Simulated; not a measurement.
Consider LiHPd.

Space group P4/mmm; the calculation finds a residual pressure of about 2 GPa at this fixed cell. The cell comes from a database of computed structures, not from a measurement.

The calculation's input:

```
crystal:
  lattice:
    - [2.7794667, 0.0, 0.0]
    - [0.0, 2.7794667, 0.0]
    - [0.0, 0.0, 3.90431543]
  atoms:
    - { symbol: Li, position: [0.5, 0.5, 0.5] }
    - { symbol: H, position: [0.5, 0.5, 0.0] }
    - { symbol: Pd, position: [0.0, 0.0, 0.0] }
basis:
  ecutwfc: 420
  fft_grid_basis: typed
kpoints:
  mp_grid: { grid: [12, 12, 10] }
hamiltonian:
  xc: pbe
  pseudopotentials: { kind: paw }
scf:
  occupations: { method: gaussian, width: 0.05 }
output:
  forces: true
  stress: true
  eigenvalues: true
  bader: true
  write_density: true
  volumetric_format: npy
  elf: true
```

Command:

```sh
dft run input.yaml --threads 1 --pin off --max-ram 2560MiB --backend cpu --events-out ev --progress --plain --runs-dir out
```

The picture shows the conventional cell (a = 2.78 Å, b = 2.78 Å, c = 3.90 Å, α = 90.00°, β = 90.00°, γ = 90.00°).

All numbers below come from DFT PBE, scalar-relativistic, plane waves, PAW.

> What will a map of ρ − Σ ρ(atoms) show?

H–Li (1.95 Å): Δρ is +0.015 e/Å³ at the midpoint (close to a masked core, so read it with care).
H–Pd (1.97 Å): Δρ is −0.04 e/Å³ at the midpoint (close to a masked core, so read it with care).
Li–Pd (2.77 Å): Δρ is +0.02 e/Å³ at the midpoint.
Li–Li (2.78 Å): Δρ is about zero at the midpoint.
Over the whole cell, outside the masked cores, the largest gain lies at the edge of the masked core of H, and the largest loss lies at the edge of the masked core of Pd.
The rearranged charge, half the integral of |Δρ|, is about 0.16 e an atom.
Bader charges: Li +0.84, H −0.21 and Pd −0.62 e.

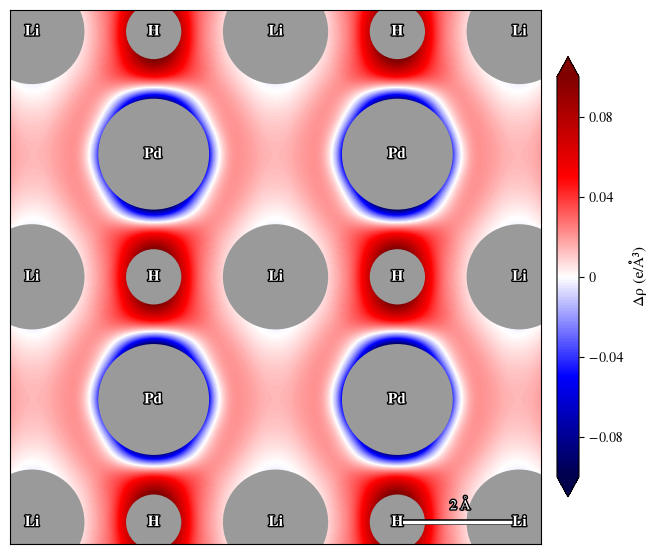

Computed deformation density: a map on the (11̄0) plane of the conventional cell, with grey discs over the atomic cores.

Cores are masked to 0.8 Å (Li), 0.4 Å (H) and 0.9 Å (Pd).

The plotted fields are those of the smooth pseudo-waves, so they aren't physical inside the PAW spheres.

The run took 35 s on 1 thread of Arm Neoverse N1 (shared host), peak memory 0.34 GiB.
